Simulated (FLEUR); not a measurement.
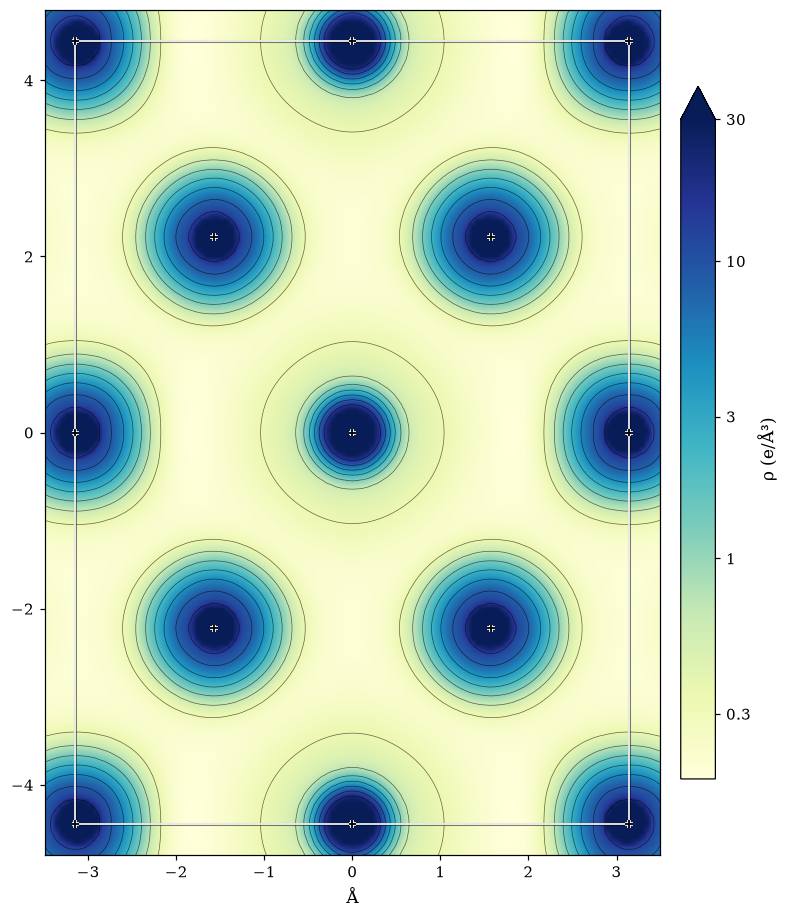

The total electron density on a plane through atoms (crosses mark nuclei in the plane).

The calculation used Kohn-Sham DFT of a periodic cell, r2SCAN, all-electron in FLEUR MaX-R8.1 (later development tree).

Candidates:
A. BaTiO3, a = 5.65 Å, b = 5.65 Å, c = 6.96 Å, α = 90.00°, β = 90.00°, γ = 120.00°. Space group R3m.
B. Ti3Si, a = 6.29 Å, b = 6.29 Å, c = 6.29 Å, α = 90.00°, β = 90.00°, γ = 90.00°. Space group Fm-3m; a cell that goes back to a database of computed crystals (as listed there, or changed since), not necessarily the ambient phase.

Q: Which candidate gave the map?

A: Candidate B: Ti3Si on the (101) plane of the conventional cell, which holds Ti and Si. Ti–Ti (2.72 Å): the density is about 0.22 e/Å³ at the midpoint. Ti–Si (2.72 Å): the density is about 0.24 e/Å³ at the midpoint.

Time and hardware: of two timed runs behind this (r2SCAN band structure; inputs of 4 to 5 atoms), the shorter needed 1.7 min of wall time and the longer 3.5 min, on 1 to 4 threads or MPI ranks of Arm Neoverse V2 or Intel Xeon 6975P-C (Granite Rapids). The hosts were shared with other jobs.
